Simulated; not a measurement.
# Mending a single-point calculation on Re

System: Re (P6₃/mmc, 2 atoms in the cell).
Method of run 1: DFT, PBEsol, plane waves, PAW.

The structure derives from a Materials Project entry. Text and figures count atoms from 1; the logs count them from 0 in places.

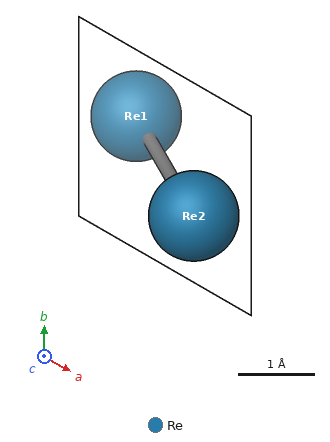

The structure (ball-and-stick view of the cell of the calculation, along the c axis; atoms are numbered from 1 in the order of the input). Near neighbours in the crystal (not all of them lie inside the picture): Re has 12 Re at 2.63 to 2.66 Å.

**The input, run 1**
```yaml
crystal:
  lattice:
    - [2.6586, 0.0, 0.0]
    - [-1.3293, 2.3024151385, 0.0]
    - [0.0, 0.0, 4.2656]
  atoms:
    - { symbol: Re, position: [0.3333333333, 0.6666666667, 0.25] }
    - { symbol: Re, position: [0.6666666667, 0.3333333333, 0.75] }
basis:
  ecutwfc: 420
kpoints:
  mp_grid: { grid: [18, 18, 10] }
hamiltonian:
  xc: pbesol
scf:
  occupations: { method: gaussian, width: 0.15 }
  convergence: { dr2_threshold: -1.0e-06 }
  max_iter: 80
output:
  forces: true
  eigenvalues: true
  stress: true
```

Command:
```bash
dft run input.yaml --threads 1 --pin off --max-ram 2048MiB --backend cpu --events-out ev --progress --plain --runs-dir out
```

Hardware: 1 thread of Arm Neoverse V1, 24 GiB of memory available, shared host.

**Output (run 1)**
```
Error: invalid value for `scf.convergence.dr2_threshold`: must be finite and > 0; got -0.000001 eV
```

**Diagnose this run and give a change of the input that cures it.**

The input was spoiled on purpose: a threshold that can't be met (`scf.convergence.dr2_threshold`). The program refused the input: “invalid value for `scf.convergence.dr2_threshold`: must be finite and > 0; got -0.000001 eV”

A run of the same system that converges differs from this input as follows (lines with − go, lines with + come):
```diff
-  convergence: { dr2_threshold: -1.0e-06 }
-  max_iter: 80
```

**Output, shortened to warnings, some set-up lines, iterations and results (run 2)**
```
Basis set: ecut = 420 eV, 537 PW (Γ), exchange–correlation on 36×36×60 points (8 copies of the dense FFT grid, shifted against one another)
Symmetry: 24 space group operations
k-points: 222 of 3240
Initial density: superposition of atomic densities (neutral atoms: chi_scale 0, normalization atom), corrected by the library's trained network
[...]
SCF iter   1: F=—  HF=-21474.043359 eV  |F-HF|=—  |Δ(HF+E_count)|=         —  Δρ=9.11e-3  dr2=6.38e-3  ethr=1.77e-3  ⟨swp⟩=5.1  Hψ=19386  notcnv=0
SCF iter   2: F=—  HF=-21474.044201 eV  |F-HF|=—  |Δ(HF+E_count)|=   8.43e-4  Δρ=5.31e-3  dr2=2.30e-3  ethr=2.13e-5  ⟨swp⟩=1.2  Hψ=6118  notcnv=0
SCF iter   3: F=—  HF=-21474.044606 eV  |F-HF|=—  |Δ(HF+E_count)|=   4.05e-4  Δρ=3.20e-4  dr2=1.61e-5  ethr=7.67e-6  ⟨swp⟩=1.3  Hψ=4463  notcnv=0
SCF iter   4: F=—  HF=-21474.044568 eV  |F-HF|=—  |Δ(HF+E_count)|=   3.83e-5  Δρ=1.03e-4  dr2=7.92e-7  ethr=5.37e-8  ⟨swp⟩=2.0  Hψ=7115  notcnv=0
SCF iter   5: F=-21474.044568 eV  HF=-21474.044568 eV  |F-HF|=1.52e-8  |Δ(HF+E_count)|=   2.52e-7  Δρ=1.46e-5  dr2=2.87e-8  ethr=2.64e-9  ⟨swp⟩=2.6  Hψ=5812  notcnv=0
SCF iter   6: F=-21474.044568 eV  HF=-21474.044568 eV  |F-HF|=2.76e-10  |Δ(HF+E_count)|=   7.12e-9  Δρ=2.43e-6  dr2=5.94e-10  ethr=9.58e-11  ⟨swp⟩=2.1  Hψ=14192  notcnv=0
SCF 1 converged in 6 iterations: F = -21474.044568 eV  dr2 = 5.94e-10
SCF converged after 6 iterations
Free energy (F): -21474.044568 eV
Harris-Foulkes:  -21474.044568 eV  (|F-HF|=2.76e-10)
Internal energy: -21474.028235 eV  (E = F + TS)
E sigma→0 (E₀):  -21474.036402 eV
Entropy (-TS):   -0.016333 eV (-8.166 meV/atom)
Fermi energy:    27.316563 eV
--- Per-component energies (eV) ---
  E_band       = -47.760238
  E_kinetic    = 1100.380686
  E_local      = -1321.096897  (includes V_loc(G=0)·N_el)
  E_nonlocal   = 101.468346
  E_hartree    = 490.097710
  E_xc         = -808.584419
  E_vxc        = -615.876442  (∫ρ·V_xc dr)
  E_paw        = -17062.962198  (= ΣΔE_a)
  E_vpaw       = -292.830774  (= ΣTr[D̂ρ^β])
  E_aug_tail   = -0.000149  (compensation charges beyond the density's cutoff)
  E_ewald      = -3973.797836
  E_core_change = 0.466523  (= ΣΔE_core)
  E_smearing   = -0.016333  (= −TS)
  E_closure    = 0.000000  (closes the sum)
  Σ components = -21474.044568   (vs F -21474.044568, Δ=0.00e0)
--- Forces (eV/Å), atoms counted from 1 ---
  atom   1  Re     0.00000000     0.00000000     0.00000000
  atom   2  Re     0.00000000    -0.00000000     0.00000000
  max |Σ_I F_I| component: 9.25e-18 eV/Å
--- Stress (GPa, compression-positive) ---
       52.371400      -0.000000       0.000000
        0.000000      52.371400       0.000000
        0.000000       0.000000      56.875414
  P = ⅓ Tr σ = 53.8727 GPa (538.727 kbar)
```

**The two runs side by side**

| quantity | run 1 | run 2 |
| --- | --- | --- |
| outcome | refused | converged |
| free energy per atom (eV) | – | −10737.0223 |
| gap on the mesh (eV) | – | 0.00 |
| pressure (GPa) | – | 53.87 |
| volume per atom (Å³) | – | 13.06 |
| largest force (eV/Å) | – | 0.000 |
| SCF iterations | – | 6 |
| irreducible k-points | – | 222 |
| plane waves at Γ | – | 537 |

Notes on run 2: Spin–orbit coupling is left out, which matters for Re. The cell is under a pressure of 54 GPa at this level, so it is not at its volume of zero pressure.
